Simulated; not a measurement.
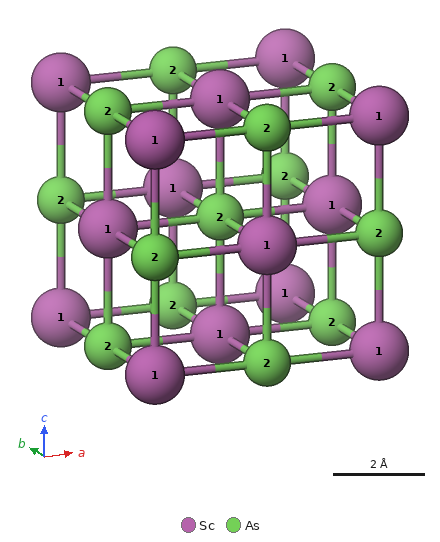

Figure 1. The structure as given in the input (ball-and-stick view of the cell 4 times as large as that of the calculation, set on its symmetry axes, seen slightly off an axis; atoms are numbered from 1 in the order of the input).

## ScAs: single-point calculation

The run: single-point calculation of ScAs (Fm-3m, 2 atoms in the cell). Method and program: DFT r2SCAN, scalar-relativistic, plane waves, PAW, no spin polarisation.

The structure derives from an entry of the Crystallography Open Database. It belongs to a series of runs on one base structure; here: functional r2SCAN, a random strain, with a shift of the atoms where the space group lets them move. Figures and captions count atoms from 1; the log counts them from 0 in places.

## Log
```
Engine: dft, x86_64-unknown-linux-gnu
Pseudopotentials: kind: paw
Pseudopotential: Sc, paw, valence charge 11, recommended cutoff 500 eV (meta_gga), Sc.paw
Pseudopotential: As, paw, valence charge 15, recommended cutoff 500 eV (meta_gga), As.paw
Functional definition: r2SCAN
  parameter k0 = 0.174
  parameter k1 = 0.065
  parameter a1 = 4.9479
  exchange = r2scan_x(k0 = k0, k1 = k1, a1 = a1)
  correlation = r2scan_c
Crystal: 2 atoms, lattice volume = 38.390 Å³
Basis set: ecut = 500 eV, 941 PW (Γ), exchange–correlation on 120×120×120 points (64 copies of the dense FFT grid, shifted against one another)
Bands: 17, of which v1, the nominal top of the filled ones, is band 13 counted from 1 (12 counted from 0)
Symmetry: 48 space group operations
Space group: Fm-3m (ITA 225), of the structure as read, at distance tolerance 3.4e-5 Å
k-points: 104 of 2744
Non-local potential: Sc, projectors of the file, l = 0: 3, l = 1: 2, l = 2: 3, l = 3: 1
Non-local potential: As, projectors of the file, l = 0: 2, l = 1: 2, l = 2: 3, l = 3: 1
PAW form: soft (Blöchl's): semilocal exchange-correlation on the pseudo side does not see the compensation charge
PAW frozen core: Sc, regenerated for the run's functional (the file was generated under x = pbe(κ = 0.804, μ = 0.2195149727645171), c = pbe(β = 0.06672455060314922))
PAW frozen core: As, regenerated for the run's functional (the file was generated under x = pbe(κ = 0.804, μ = 0.2195149727645171), c = pbe(β = 0.06672455060314922))
PAW one-centre angular grid: Sc, 590 points (default); XC on 160 Gauss nodes
PAW one-centre angular grid: As, 590 points (default); XC on 160 Gauss nodes
Initial density: superposition of atomic densities (neutral atoms: chi_scale 0, normalization atom), corrected by the library's trained network
Initial wavefunctions: pseudopotential atomic-orbital guess
Functional: x = r2scan, c = r2scan; τ floored in thin density (d = 2e-4 eV/Å³)
SCF iter   1: F=—  HF=-7008.291925 eV  |F-HF|=—  |Δ(HF+E_count)|=         —  Δρ=1.37e-2  dr2=1.14e-1  dr2_τ=1.17e-2  ethr=1.77e-3  ⟨swp⟩=4.7  Hψ=7316  notcnv=0
preconditioner: auto → none  [insulator: Δε(μ)=0.114 eV  Ē_g=7.887 eV  σ=0.100 eV  W_gap=0.58  n_scr=14 (ndim 8)  ℏωp=17.0 eV  f_vac=0.000  D(μ)=0.21/eV (n_scr^D=0)  ε∞_Penn≈5.6]
SCF iter   2: F=—  HF=-7008.331852 eV  |F-HF|=—  |Δ(HF+E_count)|=   3.99e-2  Δρ=7.43e-3  dr2=2.98e-2  dr2_τ=3.40e-3  ethr=4.37e-4  ⟨swp⟩=2.4  Hψ=3848  notcnv=0  defer=1
SCF iter   3: F=—  HF=-7008.323657 eV  |F-HF|=—  |Δ(HF+E_count)|=   8.20e-3  Δρ=2.11e-3  dr2=1.17e-3  dr2_τ=5.59e-5  ethr=1.15e-4  ⟨swp⟩=3.0  Hψ=3534  notcnv=0  defer=1
SCF iter   4: F=—  HF=-7008.324421 eV  |F-HF|=—  |Δ(HF+E_count)|=   7.64e-4  Δρ=1.28e-3  dr2=1.03e-3  dr2_τ=1.78e-5  ethr=4.49e-6  ⟨swp⟩=2.1  Hψ=2492  notcnv=0  defer=1
SCF iter   5: F=—  HF=-7008.324315 eV  |F-HF|=—  |Δ(HF+E_count)|=   1.06e-4  Δρ=7.21e-4  dr2=3.37e-4  dr2_τ=1.52e-6  ethr=3.96e-6  ⟨swp⟩=1.7  Hψ=1848  notcnv=0  defer=1
SCF iter   6: F=—  HF=-7008.324258 eV  |F-HF|=—  |Δ(HF+E_count)|=   5.65e-5  Δρ=1.22e-4  dr2=8.13e-6  dr2_τ=5.80e-8  ethr=1.30e-6  ⟨swp⟩=2.0  Hψ=2179  notcnv=0  defer=1
SCF iter   7: F=—  HF=-7008.324258 eV  |F-HF|=—  |Δ(HF+E_count)|=   3.64e-7  Δρ=1.59e-5  dr2=1.38e-7  dr2_τ=1.30e-9  ethr=3.13e-8  ⟨swp⟩=3.0  Hψ=3048  notcnv=0  defer=1
SCF iter   8: F=-7008.324258 eV  HF=-7008.324258 eV  |F-HF|=1.85e-9  |Δ(HF+E_count)|=   2.31e-8  Δρ=2.29e-6  dr2=2.91e-9  dr2_τ=6.20e-11  ethr=3.85e-10  ⟨swp⟩=8.0  Hψ=10374  notcnv=0
SCF 1 converged in 8 iterations: F = -7008.324258 eV  dr2 = 2.91e-9
  greatest PAW one-centre occupation: 0.999 electrons in one spin orbital (limit 2), on the As atom at site 1 (counted from 0), in its partial waves of l = 2
SCF converged after 8 iterations
Free energy (F): -7008.324258 eV
Harris-Foulkes:  -7008.324258 eV  (|F-HF|=1.85e-9)
Internal energy: -7008.323110 eV  (E = F + TS)
E sigma→0 (E₀):  -7008.323684 eV
Entropy (-TS):   -0.001148 eV (-0.574 meV/atom)
Fermi energy:    11.939019 eV
--- Per-component energies (eV) ---
  E_band       = -358.591720
  E_kinetic    = 369.482611
  E_local      = -2340.577414  (includes V_loc(G=0)·N_el)
  E_nonlocal   = -589.914689
  E_hartree    = 1160.052537
  E_xc         = -178.053980
  E_vxc        = -230.753566  (∫ρ·V_xc dr)
  E_paw        = -2811.236471  (= ΣΔE_a)
  E_vpaw       = 99.376052  (= ΣTr[D̂ρ^β])
  E_aug_tail   = -0.000001  (compensation charges beyond the density's cutoff)
  E_vtau       = 13.690389  (kinetic-family band-sum trace: ∫τ·v_τ [+ j·A + Jᵃ·Aᵃ] dr)
  E_ewald      = -2616.379803
  E_core_change = -1.695900  (= ΣΔE_core)
  E_smearing   = -0.001148  (= −TS)
  E_closure    = -0.000000  (closes the sum)
  Σ components = -7008.324258   (vs F -7008.324258, Δ=0.00e0)
--- Forces (eV/Å), atoms counted from 1 ---
  atom   1  Sc    -0.00000000     0.00000000    -0.00000000
  atom   2  As     0.00000000    -0.00000000    -0.00000000
  max |Σ_I F_I| component: 2.76e-30 eV/Å
--- Stress (GPa, compression-positive) ---
        6.932933       0.000000      -0.000000
       -0.000000       6.932933       0.000000
       -0.000000      -0.000000       6.932933
  P = ⅓ Tr σ = 6.9329 GPa (69.329 kbar)
--- Band table (eV; the first three rows and the last of 104) ---
  k-point 0: bands = ["-39.6060", "-23.3686", "-23.3686", "-23.3483", "-23.3483", "-23.3483", "-17.2267", "-17.2267", "-17.2267", "-0.5606", "12.8817", "12.8817", "12.8817", "13.1428", "13.1428", "13.1428", "13.5285"]
  k-point 1: bands = ["-39.6055", "-23.3689", "-23.3689", "-23.3483", "-23.3482", "-23.3482", "-17.2331", "-17.2267", "-17.2267", "-0.4905", "12.0592", "12.2573", "12.2573", "13.2610", "13.2610", "13.6071", "14.1738"]
  k-point 2: bands = ["-39.6040", "-23.3695", "-23.3695", "-23.3482", "-23.3479", "-23.3479", "-17.2511", "-17.2268", "-17.2268", "-0.2856", "10.8967", "11.5205", "11.5205", "13.4466", "13.4466", "13.9123", "15.1286"]
  k-point 103: bands = ["-39.5924", "-23.3705", "-23.3668", "-23.3476", "-23.3463", "-23.3438", "-17.3064", "-17.2925", "-17.2658", "1.4196", "8.3861", "8.8368", "9.2793", "14.1411", "14.8189", "15.1574", "15.3609"]
```

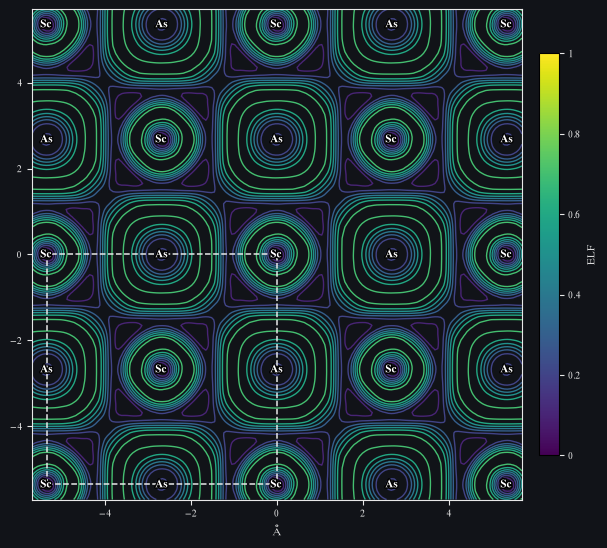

Figure 2. ELF on the (010) plane of the conventional cell. The plane passes through Sc and As nuclei. Sc–As (2.68 Å): the ELF is about 0.45 at the midpoint; a polar contact without a shared pair, in a metal. The strong features right at Sc lie inside the PAW spheres (semicore, d or f shells) and say nothing about bonding. In a PAW calculation such maps are meaningful between the atoms, not at the nuclei.

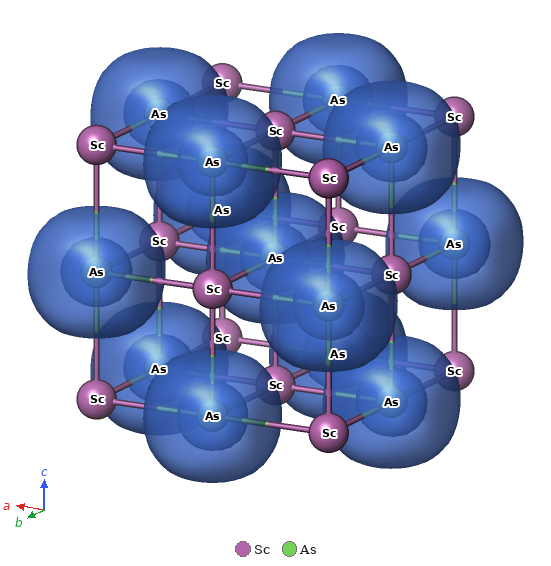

Figure 3. Isosurface of the electron localisation function at 0.6 (blue), seen at an oblique angle. Only the valence region is drawn (cores and ρ < 0.01 e/Å³ removed). Sticks mark near contacts. The outline is the cell set on symmetry axes. Along the contacts the grid gives the following. Sc–As (2.68 Å): the ELF is about 0.45 at the midpoint (no shared pair; the contact is polar).

This output came from the following input.

## The input
```yaml
crystal:
  lattice:
    - [0.0, 2.67749139, 2.67749139]
    - [2.67749139, 0.0, 2.67749139]
    - [2.67749139, 2.67749139, 0.0]
  atoms:
    - { symbol: Sc, position: [0.0, 0.0, 0.0] }
    - { symbol: As, position: [0.5, 0.5, 0.5] }
basis:
  ecutwfc: 500
kpoints:
  mp_grid: { grid: [14, 14, 14] }
hamiltonian:
  xc: r2scan
scf:
  occupations: { method: gaussian, width: 0.1 }
output:
  forces: true
  stress: true
  eigenvalues: true
  write_density: true
  write_potential: true
  elf: true
  volumetric_format: npy
```

Launched with:
```bash
dft run input.yaml --threads 1 --pin off --max-ram 1331MiB --backend cpu --events-out ev --progress --plain --runs-dir out
```

## Summary

```tsv
quantity	value
outcome	converged
space group (tolerance 0.01 Å)	Fm-3m (225)
electrons treated	26
free energy	−7008.3243 eV
Fermi energy	11.939 eV
gap on the k-point mesh	none (metallic)
pressure	6.93 GPa
largest force (length of the vector)	under 0.001 eV/Å
hardware	1 thread of an x86-64 CPU, shared host
wall time	17 s
peak memory	0.51 GiB
```

## Notes

The cell is under a pressure of 6.9 GPa at this level, so it is not at its volume of zero pressure.
